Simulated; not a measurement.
Input file:

```
crystal:
  lattice:
    - [0.0, 2.454822, 2.454822]
    - [2.454822, 0.0, 2.454822]
    - [2.454822, 2.454822, 0.0]
  atoms:
    - { symbol: Hf, position: [0.0, 0.0, 0.0] }
    - { symbol: "N", position: [0.25, 0.25, 0.25] }
hamiltonian:
  xc: pbe
  pseudopotentials: { kind: paw }
kpoints:
  mp_grid: { grid: [9, 9, 9] }
scf:
  occupations: { method: gaussian, width: 0.05 }
output:
  forces: true
  stress: true
  eigenvalues: true
  write_density: true
  write_potential: true
  elf: true
  volumetric_format: npy
```

Run with:

```sh
dft run input.yaml --threads 2 --pin off --max-ram 5632MiB --backend cpu --events-out ev --progress --plain --runs-dir out
```

Below, planes, directions and counts refer to the conventional cell (a = 4.91 Å, b = 4.91 Å, c = 4.91 Å, α = 90.00°, β = 90.00°, γ = 90.00°).

Space group F-43m; a cell that goes back to a database of computed crystals (as listed there, or changed since), not necessarily the ambient phase.

Level of theory: Kohn-Sham DFT of a periodic cell, PBE, built-in PAW.

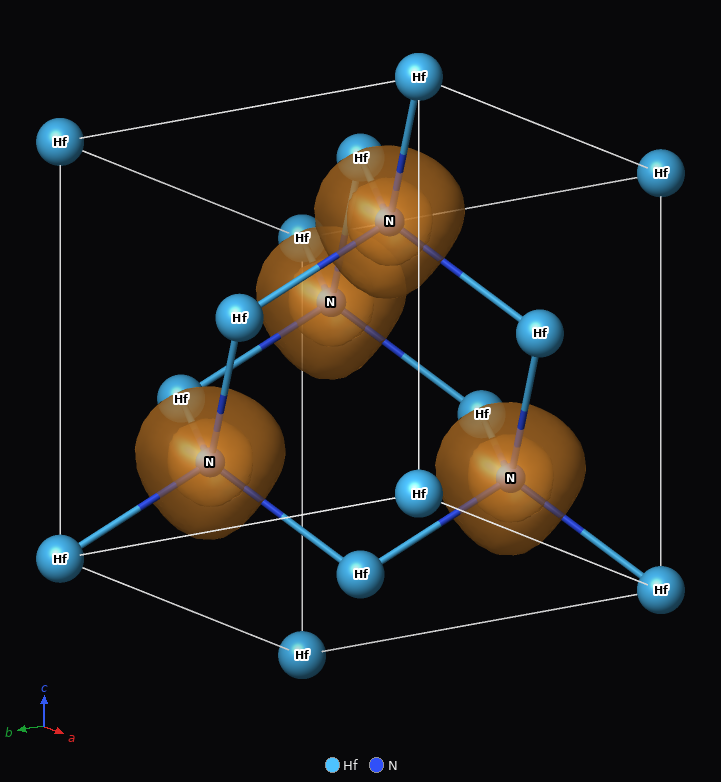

HfN. Isosurface of the electron localisation function at 0.75 (orange), seen at an oblique angle. Only the valence region is drawn (cores and ρ < 0.01 e/Å³ removed). Sticks mark near contacts.

Core electrons are frozen (PAW), and the valence fields are smoothed inside the atomic spheres.

What do the ELF domains correspond to?

The ELF exceeds this value in four regions wrapped around N (the valence shell of each), counted in one cell of 8 atoms. Regions shared between cells count once. Along the contacts the grid gives the following. Hf–N (2.13 Å): the ELF peaks at about 0.80 in the valence shell of N, 0.6 Å from its nucleus, and drops to about 0.20 between the two atoms: no shared electron pair shows on this line.

Metal or insulator at this level of theory?

It is metallic or semimetallic at this level of theory: no gap opens.

The PBE single point behind this (2 atoms in its input) took 1.5 s (wall time) on 2 threads of Arm Neoverse V2, with a peak memory of 0.31 GiB. The host was shared with other jobs. The program was a development build.
